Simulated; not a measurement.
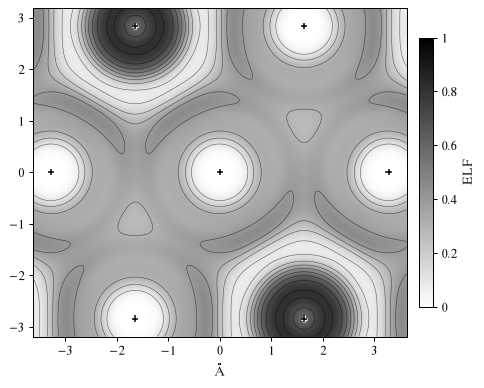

The electron localisation function on a plane through atoms (crosses mark nuclei in the plane).

Level of theory: DFT PBEsol, scalar-relativistic, plane waves, PAW.

Candidates:
A. LaMg2ScNi8, a = 6.87 Å, b = 6.93 Å, c = 6.87 Å, α = 90.00°, β = 90.00°, γ = 90.00°. Computed without spin polarisation.
B. YbSn3, a = 4.63 Å, b = 4.63 Å, c = 4.63 Å, α = 90.00°, β = 90.00°, γ = 90.00°. Space group Pm-3m; a generated structure, not necessarily the stable one; built by placing these elements on a known structure type; computed without spin polarisation; no Hubbard U on the f states and no spin–orbit coupling.

**Which system is this?**

Candidate B: YbSn3 on the (111) plane of the conventional cell, which holds Yb and Sn. Yb–Sn (3.28 Å): the ELF is about 0.25 at the midpoint and 0.10 at its lowest between the atoms: no shared electron pair shows on this line. Sn–Sn (3.28 Å): the ELF is about 0.35 at the midpoint.

Cost: of two timed runs behind this (PBEsol cell relaxation; inputs of 4 to 24 atoms), the shorter took 6.3 s of wall time and the longer 6.8 min, on 8 threads of Arm Neoverse V1 or Arm Neoverse V2. The hosts were shared, so the times are rough. The program was a development build.
